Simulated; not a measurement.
# In (Im-3m) in the unnamed code: a series of runs

One crystal, In, is run at these levels: HSE06, HSE03, HSEsol; tasks: band structure.

All numbers are computed with the unnamed code; they aren't measurements. Logs are shortened: lines on timing, memory, paths and dates and some standing lists are left out, and cuts for length are marked.

### 1 The crystal as given

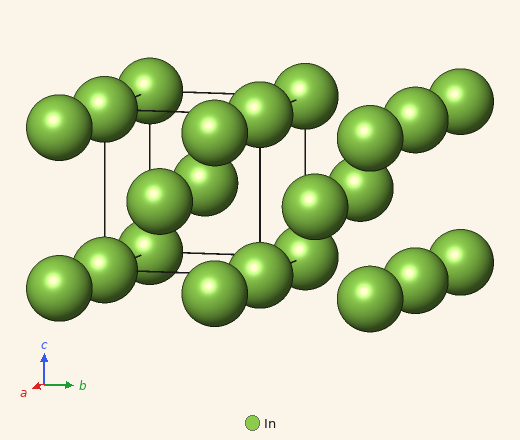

The structure, seen slightly off an axis (indium green).

This isn't the form of In at room conditions, which is tetragonal.

### 2 Band structure, HSE06

input reads:

```
crystal:
  lattice:
    - [-1.88252524, 1.88252524, 1.88252524]
    - [1.88252524, -1.88252524, 1.88252524]
    - [1.88252524, 1.88252524, -1.88252524]
  atoms:
    - { symbol: In, position: [0.0, 0.0, 0.0] }
hamiltonian:
  xc: hse06
  pseudopotentials: { kind: paw }
kpoints:
  mp_grid: { grid: [5, 5, 5] }
  band_path:
    path:
      - [[0.0, 0.0, 0.0], [0.5, -0.5, 0.5], [0.0, 0.0, 0.5], [0.0, 0.0, 0.0], [0.25, 0.25, 0.25], [0.5, -0.5, 0.5]]
      - [[0.25, 0.25, 0.25], [0.0, 0.0, 0.5]]
    npoints: 4
scf:
  occupations: { method: fermi_dirac, width: 0.05 }
  n_extra_bands: 6
output:
  forces: true
  stress: true
  eigenvalues: true
  fatbands: false
  write_density: true
  write_potential: true
  elf: true
  volumetric_format: npy
```

Potentials or basis: unnamed-code PAW.

What it wrote:

```text
Warning: output.stress: scf.convergence.dr2_threshold = 1e-7 eV (the SCF's general default) is looser than the 1e-10 eV advised for a printed stress (1e-10 eV for each atom of the cell: 1). What an SCF threshold leaves in a stress goes as its square root, and in the free energy as the threshold itself, and one threshold admits the most on a small cell: of the crystals measured, under no hybrid functional and no lock of the moments, on runs that ended without the residual-converged pass, on stresses that held no estimate of that error, the worst erred by over 100 MPa in a component at 1e-7 eV an atom and by under 5 at 1e-10. Set scf.convergence.dr2_threshold to 1e-10 eV or tighter. The threshold is an SCF's pass mark: one that does not reach it within its budget of iterations ends unconverged, or closes short of it on a stop that the run arms, and scf.convergence.dr2_threshold's page says what that costs each kind of run
Warning: output.stress: scf.exx.energy_threshold = 1e-6 eV is looser than the 1e-8 eV advised for a stress under a hybrid functional (1e-8 eV for each atom of the cell: 1). Every SCF of the exchange loop can meet its threshold on dr2 while the loop round them stops early: no threshold on dr2 bounds what that leaves in the stress. Set scf.exx.energy_threshold to 1e-8 eV or tighter. The threshold is the loop's pass mark: a loop that does not reach it within its budget of cycles ends unconverged, and scf.exx.energy_threshold's page has the law
scf.n_extra_bands = 6 over 7 filled bands (N_el = 13.0): the run solves 13 bands
GPUs: using 1 of 1 available (devices: 1).
Engine: dft, x86_64-unknown-linux-gnu
Pseudopotentials: kind: paw
Pseudopotential: In, paw, valence charge 13, recommended cutoff 420 eV (normal), In.paw
Functional definition: HSE06
  parameter a = 0.25
  parameter omega = 0.11/bohr
  exchange = pbe_x - a*pbe_x_sr(omega) + a*exact_x_sr(omega)
  correlation = pbe_c
device memory: the entry about to start is reckoned to put 0.4 GiB on a device that reports 54.8 GiB free (of which the cap on the GPU budget leaves the run 18.0 GiB)
GPU FFT provider: cuFFT
GPU libraries: cuBLAS 13.8.2, cuFFT 12.4.0, cuSOLVER 12.3.4
Crystal: 1 atoms, lattice volume = 26.686 Å³
Basis set: ecut = 420 eV, 531 PW (Γ), exchange–correlation on 48×48×48 points (8 copies of the dense FFT grid, shifted against one another)
Bands: 13, of which v1, the nominal top of the filled ones, is band 7 counted from 1 (6 counted from 0)
Symmetry: 48 space group operations
Space group: Im-3m (ITA 229), of the structure as read, at distance tolerance 3.0e-5 Å
k-points: 10 of 125
Non-local potential: In, projectors of the file, l = 0: 2, l = 1: 2, l = 2: 2, l = 3: 2
PAW form: soft (Blöchl's): semilocal exchange-correlation on the pseudo side does not see the compensation charge
PAW frozen core: In, regenerated for the run's functional, and the local potential with it (the file was generated under x = pbe(κ = 0.804, μ = 0.2195149727645171), c = pbe(β = 0.06672455060314922))
PAW one-centre angular grid: In, 590 points (default); XC on 64 Gauss nodes
Initial density: superposition of atomic densities (neutral atoms: chi_scale 0, normalization atom), corrected by the library's trained network
Initial wavefunctions: pseudopotential atomic-orbital guess
GPU buffer pool allocated for 13824 grid points (all kernels)
GPU transforms: local potential and band sums: pruned to the plane-wave sphere, on 24×24×24
Functional: x = pbe(κ = 0.804, μ = 0.2195149727645171), c = pbe(β = 0.06672455060314922), warm-up for x = pbe(κ = 0.804, μ = 0.2195149727645171) + 0.25 (exact − pbe) at short range (hse, ω = 0.20786987370883472 Å⁻¹), c = pbe(β = 0.06672455060314922); HSE06 as pw.x's `hse` composes it (authors' and Libxc's form: `xc: wpbeh`)
SCF iter   1: F=—  HF=-5597.808113 eV  |F-HF|=—  |Δ(HF+E_count)|=         —  Δρ=2.39e-3  dr2=6.63e-4  ethr=1.77e-3  ⟨swp⟩=10.8  Hψ=688  notcnv=0
preconditioner: auto → none  [insulator: Δε(μ)=0.351 eV  Ē_g=22.317 eV  σ=0.050 eV  W_gap=0.56  n_scr=12 (ndim 8)  ℏωp=25.9 eV  f_vac=0.000  D(μ)=2.22/eV (n_scr^D=18)]
SCF iter   2: F=—  HF=-5597.808351 eV  |F-HF|=—  |Δ(HF+E_count)|=   2.38e-4  Δρ=1.11e-3  dr2=1.47e-4  ethr=5.10e-6  ⟨swp⟩=4.7  Hψ=375  notcnv=0  defer=1
iter 3 solved again at ethr=4.41e-9 eV; its pass at ethr=1.13e-6 eV (dr2=5.74e-7 eV) is discarded
SCF iter   3: F=—  HF=-5597.808372 eV  |F-HF|=—  |Δ(HF+E_count)|=   2.08e-5  Δρ=7.52e-5  dr2=1.23e-6  ethr=4.41e-9  ⟨swp⟩=4.7  Hψ=549  notcnv=0
eigensolver tolerance schedule calibrated: the retry pair's looser diagonalisation under-reported the residual by θ = 0.53 (0.22/decade); ethr = c·dr2/N_el runs at the constant in force after the calibration composes with the one it found (an armed cap, an earlier calibration), c = 2.0e-2
SCF iter   4: F=—  HF=-5597.808372 eV  |F-HF|=—  |Δ(HF+E_count)|=   3.60e-7  Δρ=1.77e-5  dr2=2.50e-8  ethr=1.93e-9  ⟨swp⟩=4.0  Hψ=286  notcnv=0
SCF iter   5: F=—  HF=-5597.808372 eV  |F-HF|=—  |Δ(HF+E_count)|=   1.02e-8  Δρ=5.12e-6  dr2=3.63e-9  ethr=3.93e-11  ⟨swp⟩=4.0  Hψ=302  notcnv=0
SCF iter   6: F=-5597.808372 eV  HF=-5597.808372 eV  |F-HF|=9.82e-11  |Δ(HF+E_count)|=   1.13e-9  Δρ=1.06e-6  dr2=1.51e-10  ethr=5.71e-12  ⟨swp⟩=3.2  Hψ=264  notcnv=0
SCF 1 converged in 6 iterations: F = -5597.808372 eV  dr2 = 1.51e-10
device memory: the entry about to start is reckoned to put 1.0 GiB on a device that reports 51.1 GiB free (of which the cap on the GPU budget leaves the run 18.0 GiB)
GPU FFT provider: cuFFT
GPU libraries: cuBLAS 13.8.2, cuFFT 12.4.0, cuSOLVER 12.3.4
Initial density: handed on by an earlier stage of this run
Initial wavefunctions: those handed on with the density
GPU buffer pool allocated for 13824 grid points (all kernels)
GPU transforms: local potential and band sums: pruned to the plane-wave sphere, on 24×24×24
Functional: x = pbe(κ = 0.804, μ = 0.2195149727645171) + 0.25 (exact − pbe) at short range (hse, ω = 0.20786987370883472 Å⁻¹), c = pbe(β = 0.06672455060314922); HSE06 as pw.x's `hse` composes it (authors' and Libxc's form: `xc: wpbeh`)
Exchange kernel: α = 0.2500, screened, ω = 0.2079 Å⁻¹, Wigner–Seitz truncation, v(0) = 1032.5720 eV·Å³, q-mesh 5×5×5, nearest image of the exchange supercell L = 16.30 Å, pair-density grid 15×15×15, without the augmentation charges, whose exchange is taken in its separable form by FFT convolution over the k-point mesh (sized by the pseudopotential files, 18×18×18 at the most), smooth part of the exact exchange by density-matrix convolution in up to 881.1 MiB of GPU memory as planned if the GPU has room (build and FFT work areas not counted)
Frozen-core exchange: fock
iter 1 solved again at ethr=1.05e-5 eV; its pass at ethr=1.00e-1 eV (dr2=6.66e-3 eV) is discarded
SCF iter   1: F=—  HF=-5601.682825 eV  |F-HF|=—  |Δ(HF+E_count)|=         —  Δρ=6.41e-3  dr2=6.65e-3  ethr=1.05e-5  ⟨swp⟩=5.6  Hψ=769  notcnv=0
preconditioner: auto → none  [insulator: Δε(μ)=0.487 eV  Ē_g=24.804 eV  σ=0.050 eV  W_gap=0.64  n_scr=12 (ndim 8)  ℏωp=25.9 eV  f_vac=0.000  D(μ)=2.23/eV (n_scr^D=18)]
SCF iter   2: F=—  HF=-5601.683622 eV  |F-HF|=—  |Δ(HF+E_count)|=   7.96e-4  Δρ=2.43e-3  dr2=8.47e-4  ethr=9.83e-6  ⟨swp⟩=4.2  Hψ=405  notcnv=0
SCF iter   3: F=—  HF=-5601.683781 eV  |F-HF|=—  |Δ(HF+E_count)|=   1.60e-4  Δρ=3.83e-4  dr2=3.90e-5  ethr=1.30e-6  ⟨swp⟩=3.7  Hψ=275  notcnv=0
SCF iter   4: F=—  HF=-5601.683784 eV  |F-HF|=—  |Δ(HF+E_count)|=   2.76e-6  Δρ=2.16e-4  dr2=9.15e-6  ethr=6.08e-8  ⟨swp⟩=4.2  Hψ=329  notcnv=0
SCF iter   5: F=-5601.683779 eV  HF=-5601.683779 eV  |F-HF|=6.42e-8  |Δ(HF+E_count)|=   4.83e-6  Δρ=1.40e-5  dr2=8.20e-8  ethr=1.43e-8  ⟨swp⟩=4.1  Hψ=344  notcnv=0
SCF 2 converged in 5 iterations: F = -5601.683779 eV  dr2 = 8.20e-8
hybrid outer 1: dexx = +3.120e-3 eV, tail = 3.77e-6 eV
GPU FFT provider: cuFFT
GPU libraries: cuBLAS 13.8.2, cuFFT 12.4.0, cuSOLVER 12.3.4
GPU buffer pool allocated for 13824 grid points (all kernels)
GPU transforms: local potential and band sums: pruned to the plane-wave sphere, on 24×24×24
Exchange kernel: α = 0.2500, screened, ω = 0.2079 Å⁻¹, Wigner–Seitz truncation, v(0) = 1032.5720 eV·Å³, q-mesh 5×5×5, nearest image of the exchange supercell L = 16.30 Å, pair-density grid 15×15×15, without the augmentation charges, whose exchange is taken in its separable form by FFT convolution over the k-point mesh (sized by the pseudopotential files, 18×18×18 at the most), smooth part of the exact exchange by density-matrix convolution in up to 881.1 MiB of GPU memory as planned if the GPU has room (build and FFT work areas not counted)
Frozen-core exchange: fock
SCF iter   1: F=—  HF=-5601.683679 eV  |F-HF|=—  |Δ(HF+E_count)|=         —  Δρ=5.49e-5  dr2=3.81e-7  ethr=1.45e-7  ⟨swp⟩=4.0  Hψ=337  notcnv=0
preconditioner: auto → none  [insulator: Δε(μ)=0.502 eV  Ē_g=24.726 eV  σ=0.050 eV  W_gap=0.61  n_scr=12 (ndim 8)  ℏωp=25.9 eV  f_vac=0.000  D(μ)=2.15/eV (n_scr^D=18)]
SCF iter   2: F=—  HF=-5601.683679 eV  |F-HF|=—  |Δ(HF+E_count)|=   1.45e-7  Δρ=1.81e-5  dr2=5.49e-8  ethr=5.84e-10  ⟨swp⟩=4.5  Hψ=334  notcnv=0
SCF iter   3: F=-5601.683679 eV  HF=-5601.683679 eV  |F-HF|=3.62e-10  |Δ(HF+E_count)|=   2.96e-9  Δρ=4.18e-6  dr2=2.54e-9  ethr=8.58e-11  ⟨swp⟩=3.3  Hψ=243  notcnv=0  defer=3
SCF 3 converged in 3 iterations: F = -5601.683679 eV  dr2 = 2.54e-9
  Residual-converged pass: ⟨swp⟩=3.0  Hψ=259  notcnv=0  max |occ|·‖R‖ = 2.1e-6 eV (tolerance 2.4e-6 eV)  dr2=2.79e-9  dr2_onsite=7.24e-10  max |Δocc| = 4.9e-12
hybrid outer 2: dexx = +9.020e-8 eV, tail = 7.11e-9 eV, Δε = 1.85e-3 eV (about 8.74e-5 eV left of the loop's levels)
device memory: the entry about to start is reckoned to put 0.3 GiB on a device that reports 40.7 GiB free (of which the cap on the GPU budget leaves the run 18.0 GiB)
NSCF: frozen V_eff on 26 k-points, pencils in batches of 32, up to order 60
hybrid SCF converged: 2 outer / 8 inner (+6 warm-up), last move |dexx| = 9.02e-8 eV, tail = 7.11e-9 eV
Stability not checked: this state was not tested for a lower state beside it, because the functional holds exact exchange (a hybrid, or Hartree-Fock), whose exchange loop this test does not read (fock_operator; see scf.lower_state_search)
Free energy (F): -5601.683679 eV
Frozen-core exchange: fock
Harris-Foulkes:  -5601.683679 eV  (|F-HF|=3.62e-10)
Internal energy: -5601.668168 eV  (E = F + TS)
E sigma→0 (E₀):  -5601.675923 eV
Entropy (-TS):   -0.015511 eV (-15.511 meV/atom)
Fermi energy:    9.896165 eV
--- Per-component energies (eV) ---
  E_band       = -49.787139
  E_kinetic    = 241.285276
  E_local      = -1087.935142  (includes V_loc(G=0)·N_el)
  E_nonlocal   = 366.217859
  E_hartree    = 427.341989
  E_xc         = -171.268367
  E_vxc        = -79.596845  (∫ρ·V_xc dr)
  E_exx        = -31.995272  (= α·E_x^exact, valence–valence)
  E_paw        = -4169.716631  (= ΣΔE_a)
  E_vpaw       = -280.452300  (= ΣTr[D̂ρ^β])
  E_aug_tail   = 0.000027  (compensation charges beyond the density's cutoff)
  E_ewald      = -1176.109129
  E_core_change = 0.511229  (= ΣΔE_core)
  E_smearing   = -0.015511  (= −TS)
  E_closure    = -0.000005  (closes the sum)
  Σ components = -5601.683679   (vs F -5601.683679, Δ=-9.09e-13)
--- Forces (eV/Å), atoms counted from 1 ---
  atom   1  In     0.00000000    -0.00000000     0.00000000
  max |Σ_I F_I| component: 4.21e-30 eV/Å
--- Stress (GPa, compression-positive) ---
       -0.414774       0.000000       0.000000
        0.000000      -0.414774      -0.000000
        0.000000      -0.000000      -0.414774
  P = ⅓ Tr σ = -0.4148 GPa (-4.148 kbar)
--- Band table (eV; the first three rows and the last of 10) ---
  k-point 0: bands = ["-6.8350", "-6.8350", "-6.8350", "-6.5655", "-6.5655", "-0.7107", "21.8651", "21.8651", "21.8651", "23.5889", "23.5889", "23.5889", "25.6637"]
  k-point 1: bands = ["-6.8726", "-6.8120", "-6.6882", "-6.5975", "-6.5677", "0.3303", "15.8686", "19.0976", "19.9603", "21.7506", "21.8665", "24.1106", "26.6770"]
  k-point 2: bands = ["-6.9331", "-6.8546", "-6.5877", "-6.5706", "-6.4407", "3.5250", "8.9398", "16.7579", "18.1235", "20.6953", "20.7986", "26.8993", "27.7162"]
  k-point 9: bands = ["-6.8995", "-6.8670", "-6.4941", "-6.4941", "-6.4760", "7.5592", "11.9677", "11.9677", "12.9293", "15.8235", "18.5699", "29.2922", "31.0468"]
```

It took 13 s on 1 × NVIDIA H100 80GB HBM3 with 2 threads of AMD EPYC 7R13 (Zen 3), shared host; peak memory 1.4 GiB.

What came out:

* Free energy: -5601.6837 eV
* Pressure: -0.4 GPa
* Band gap on the k mesh: none (metal or under the smearing width)

Levels at the corners of the path, in eV from the Fermi level:
```csv
point,band 4,band 5,band 6,band 7,band 8,band 9
Γ,-16.46,-16.46,-10.61,11.97,11.97,11.97
H,-16.33,-16.33,1.32,1.46,1.46,1.46
N,-16.47,-16.29,-4.32,-3.50,6.54,7.98
Γ,-16.46,-16.46,-10.61,11.97,11.97,11.97
P,-16.46,-16.46,-2.37,0.19,0.19,0.19
H,-16.33,-16.33,1.32,1.46,1.46,1.46
P,-16.46,-16.46,-2.37,0.19,0.19,0.19
N,-16.47,-16.29,-4.32,-3.50,6.54,7.98
```

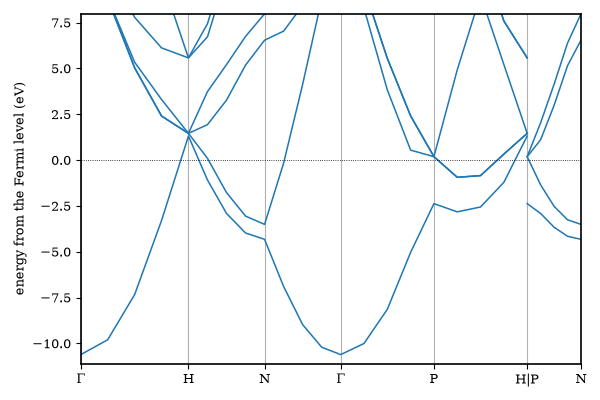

Bands along the path. Deeper bands lie below the picture.

Axes a, b and c in the maps are those of the conventional cell.

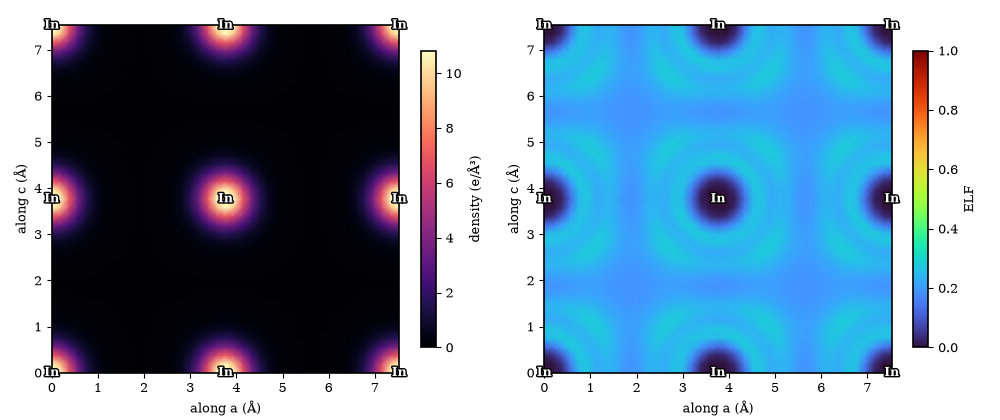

Density (left) and ELF (right) in the ac plane at y = 0.000 (fractional), which holds In. Only atoms in the plane are labelled; the density scale stops at 10.83 e/Å³. Both are smooth PAW fields of the valence electrons: close to the nuclei they are not physical.

Caveat: the k mesh is coarse (spacing up to 0.47 Å⁻¹), so the values aren't converged, least of all with exact exchange; spin-orbit coupling is left out, which moves the levels of the heavy elements; the thresholds are loose for stress.

(Continued in part 2 of 2.)
